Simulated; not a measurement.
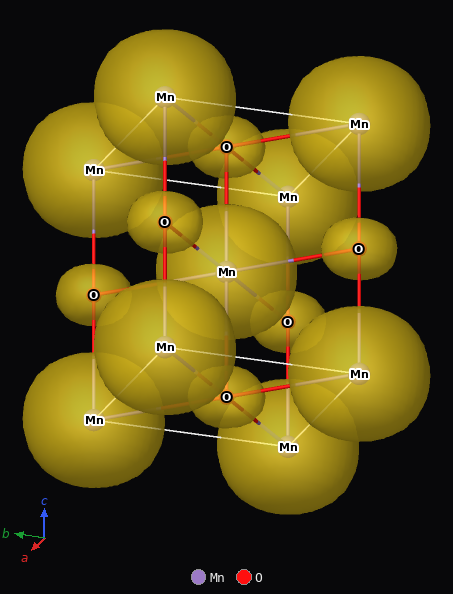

Figure 1: MnO. Isosurfaces of the spin density (up minus down) at +0.1 (yellow) and −0.1 e/Å³ (cyan), seen at an oblique angle. Sticks mark near contacts.

Space group I4/mmm; computed pressure about −2 GPa in this cell; spin-polarised.

Theory: DFT PBEsol, scalar-relativistic, plane waves, PAW.

**Which atoms carry the moments, and with what signs?**

The largest spin moments sit on Mn: +3.8 μB (×2) in one cell of 4 atoms, with smaller moments on other sites: O (up to +0.21 μB): parallel main moments, as the calculation's own cell holds one site of this kind. The cell of the calculation (2 atoms) carries 4.6 μB of net spin moment. Only one sign reaches the isovalue.

Cost: the PBEsol cell relaxation behind this (2 atoms in its input) needed 21 s of wall time on 2 threads of Intel Xeon 6975P-C (Granite Rapids), with a peak memory of 0.66 GiB. The host was shared, and the program was a development build.
